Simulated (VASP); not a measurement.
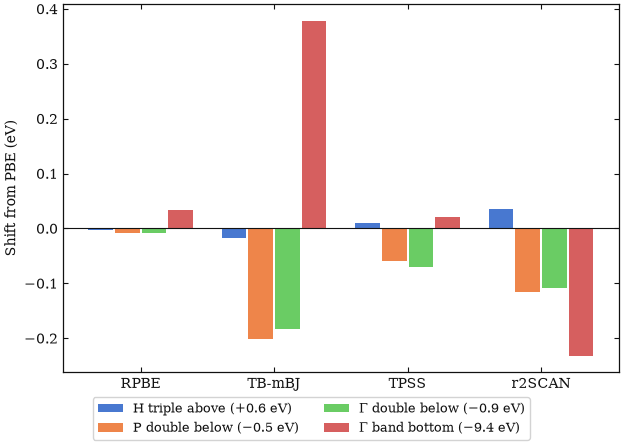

Levels near the Fermi level of bcc Pt, space group Im-3m, 1 atom in the primitive cell (cubic a = 3.168 Å), a metal, by five methods on one cell, as shifts from PBE. Each level is counted from the Fermi level of its run and named by k point, degeneracy (spin aside) and side; the legend gives its PBE energy; the band bottom is the lowest valence level above the core-like shells.

Which method departs most from PBE, and how?

Answer. TB-mBJ: it moves H triple above by −0.02 eV, P double below by −0.20 eV, Γ double below by −0.18 eV and Γ band bottom by +0.38 eV.

How does the occupied bandwidth compare?

Answer. The Fermi level lies 9.36 eV (PBE), 9.32 eV (RPBE), 8.98 eV (TB-mBJ), 9.34 eV (TPSS) and 9.59 eV (r2SCAN) above the band bottom.

| method | H triple above (eV) | P double below (eV) | Γ double below (eV) | Γ band bottom (eV) |
| --- | --- | --- | --- | --- |
| PBE | 0.59 | −0.53 | −0.92 | −9.36 |
| RPBE | 0.59 | −0.54 | −0.92 | −9.32 |
| TB-mBJ | 0.57 | −0.73 | −1.10 | −8.98 |
| TPSS | 0.60 | −0.59 | −0.98 | −9.34 |
| r2SCAN | 0.62 | −0.65 | −1.02 | −9.59 |

Settings. PBE: VASP PAW PBE potentials, release 64 (Pt), 12×12×12 k mesh, 520 eV cutoff, Fermi-Dirac smearing of 0.05 eV (VASP 6.6.1). RPBE: VASP PAW PBE potentials, release 64 (Pt), 12×12×12 k mesh, 520 eV cutoff, Fermi-Dirac smearing of 0.05 eV (VASP 6.6.1). TB-mBJ: VASP PAW PBE potentials, release 64 (Pt), 12×12×12 k mesh, 520 eV cutoff, Fermi-Dirac smearing of 0.05 eV (VASP 6.6.1). TPSS: VASP PAW PBE potentials, release 64 (Pt), 12×12×12 k mesh, 520 eV cutoff, Fermi-Dirac smearing of 0.05 eV (VASP). r2SCAN: VASP PAW PBE potentials, release 64 (Pt), 12×12×12 k mesh, 520 eV cutoff, Fermi-Dirac smearing of 0.05 eV (VASP 6.6.1). No run carries moments or holds spin-orbit coupling.

Spin-orbit coupling is left out, which matters for Pt. This isn't the form of Pt at room conditions, which is fcc. RPBE, TB-mBJ, TPSS and r2SCAN: the PAW data sets were made with another functional. TB-mBJ: this is a model potential built to give gaps, with no total energy. The Fermi levels are those of this mesh and smearing.

Wall times: PBE band structure, 10 s; RPBE band structure, 12 s; TB-mBJ band structure, 26 s; r2SCAN band structure, 35 s; TPSS band structure, 46 s. They ran on one MPI rank of Intel Xeon 6975P-C (Granite Rapids). Launch command: `mpirun -np 1 vasp_std > vasp.out`. The times give a sense of scale, and aren't a controlled comparison. The hosts were shared with other jobs.
